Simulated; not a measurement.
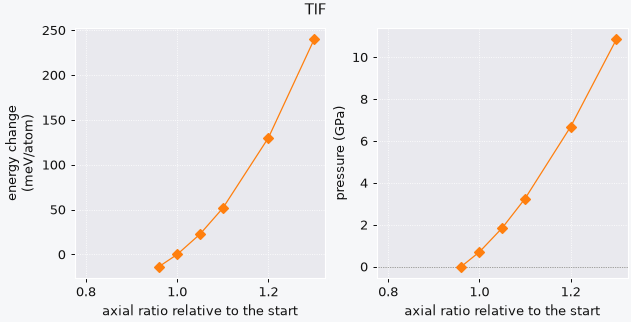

The plot gives the computed energy change and pressure against relative axial ratio for TlF, space group Fmmm (No. 69).

Starting cell:
```yaml
crystal:
  lattice:
    - [0.00000, 2.74750, 3.04000]
    - [2.59000, 0.00000, 3.04000]
    - [2.59000, 2.74750, 0.00000]
  atoms:
    - { symbol: Tl, position: [0.00000, 0.00000, 0.00000] }
    - { symbol: F, position: [0.50000, 0.50000, 0.50000] }
```

Method: deformation of a crystal at fixed volume, lengths along the axis scaled against those across it, fractional coordinates fixed, by plane-wave density functional theory with PAW datasets, free energies less that of the undisturbed cell, pressure positive in compression; scalar-relativistic. Level: PBEsol, no spin polarisation.

- wave cutoff: 420 eV
- k mesh: 10×10×10
- occupations: Gaussian
- smearing width: 0.05 eV
- k shift: (0, 0, 0) (mesh steps)
- start: as given
- path: axial
- axis direction: (0, 0, 1) (Cartesian unit vector)

The points at relative axial ratio 0.80, 0.85 and 0.92 are left out of the plot. What values does the calculation give there?

```
axial ratio relative to the start  energy change (meV/atom)  pressure (GPa)
                             0.80                       -13             0.0
                             0.85                       -26            -0.6
                             0.92                       -23            -0.5
```

Caveats: reference crystal is not relaxed; the atomic fractions, and in a volume scan the shape, are frozen while scaling, which makes layered, chain and framework solids too stiff.

Time and hardware: 9 of the runs behind this (PBEsol single point; inputs of 2 atoms) took 3.4 to 5 s of wall time each (median 4.3 s), on one thread (processor not recorded). Launch command: `dft run input.yaml --threads 1 --pin off --max-ram 1228MiB --backend cpu --events-out ev --progress --plain --runs-dir out`. The program was a development build.
